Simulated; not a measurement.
System: SbPt, space group P6_3/mmc (No. 194).

The given structure:
```yaml
crystal:
  lattice:
    - [4.17080, 0.00000, 0.00000]
    - [-2.08540, 3.61200, 0.00000]
    - [0.00000, 0.00000, 5.46850]
  atoms:
    - { symbol: Sb, position: [0.33333, 0.66667, 0.25000] }
    - { symbol: Sb, position: [0.66667, 0.33333, 0.75000] }
    - { symbol: Pt, position: [0.00000, 0.00000, 0.00000] }
    - { symbol: Pt, position: [0.00000, 0.00000, 0.50000] }
```

Input of one of the runs behind the figure:
```
crystal:
  lattice:
    - [4.0639448277, 0.0, 0.0]
    - [-2.0319724139, 3.5194794604, 0.0]
    - [0.0, 0.0, 5.3489944134]
  atoms:
    - { symbol: Sb, position: [0.3333333333, 0.6666666667, 0.25] }
    - { symbol: Sb, position: [0.6666666667, 0.3333333333, 0.75] }
    - { symbol: Pt, position: [0.0, 0.0, 0.0] }
    - { symbol: Pt, position: [0.0, 0.0, 0.5] }
basis:
  ecutwfc: 420
kpoints:
  mp_grid: { grid: [12, 12, 8] }
hamiltonian:
  xc: pbesol
scf:
  occupations: { method: gaussian, width: 0.1 }
output:
  forces: true
  stress: true
  eigenvalues: true
relax:
  adjacent_minimum: "off"
  f_tol: 0.008
  max_steps: 50
  cell: { stress_tol: 0.08, p_target: 12.0 }
```

Run as:
```bash
dft run input.yaml --threads 1 --pin off --max-ram 2560MiB --backend cpu --events-out ev --progress --plain --runs-dir out
```

How it was computed, with an electronic-structure code: volume, enthalpy and cell of a crystal along a series of hydrostatic pressures at zero temperature, keeping its symmetry; changes are against the given cell; the k mesh follows the cell and the gap; plane waves with PAW datasets, Γ-centred k mesh; energies extrapolated to zero smearing. Level: PBEsol, no spin polarisation.

wave cutoff 420 eV; occupations Gaussian; k mesh at zero pressure 12×12×8; smearing width at zero pressure 0.1 eV.

The change of b equals the change of a.

Describe the result: the volume change, change of a, change of c and enthalpy change against applied pressure. The applied pressure takes the values −1, 0, 1, 4, 12, 25, 50, 90 GPa.

The volume change falls from 0.72 % at applied pressure −1 GPa to −25.89 % at 90 GPa. The change of a falls from 0.27 % at applied pressure −1 GPa to −10.78 % at 90 GPa. The change of c falls from 0.18 % at applied pressure −1 GPa to −6.90 % at 90 GPa. The enthalpy change rises from −0.13 eV/atom at applied pressure −1 GPa to 9.68 eV/atom at 90 GPa. The solid is metallic at every point.

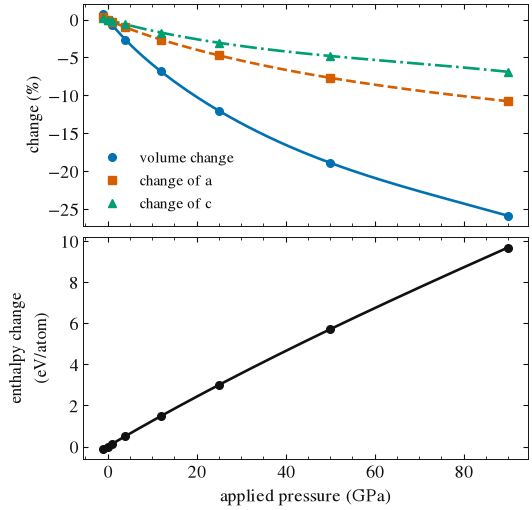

Caveats: far from the equilibrium volume.

Run times: 8 timed runs behind this (inputs of 4 atoms) took 56 to 81 s of wall time each (median 63 s), on one thread of Arm Neoverse V1. Of these: PBEsol cell relaxation, 81 s. The hosts were shared, and the program was a development build.
